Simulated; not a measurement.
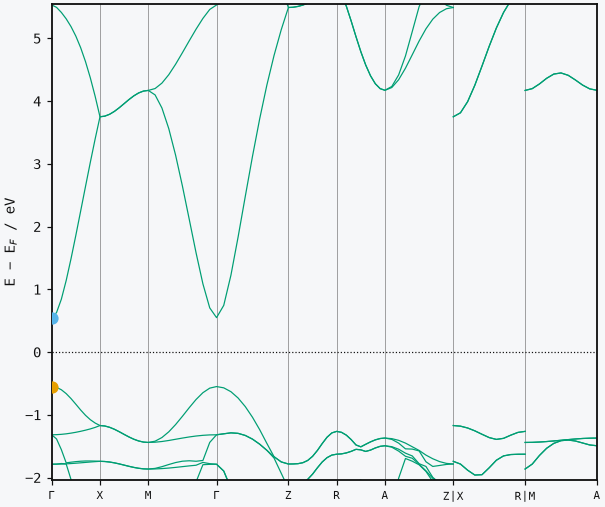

What does this figure show?

Band structure of SnO₂, space group P4_2/mnm (No. 136), 6 atoms in the cell. DFT, PBE, plane waves, PAW, no spin polarisation, 6×6×8 k mesh, Fermi-Dirac smearing of 0.02 eV. Energies are counted from the Fermi level.

The material is gapped. The gap along this path is 1.10 eV and direct: both edges lie at Γ. The top valence level at Γ is a single band, not degenerate (spin aside). The direct gaps are 5.61 eV at M, 1.10 eV at Γ and 4.92 eV at X.

The cell is at 8 GPa in this functional.

Cost: the PBE band structure behind this (6 atoms in its input) took 2.8 s on 4 threads of Intel Xeon 6975P-C (Granite Rapids), with a peak memory of 0.5 GiB. The host was shared with other jobs. The program was a development build.
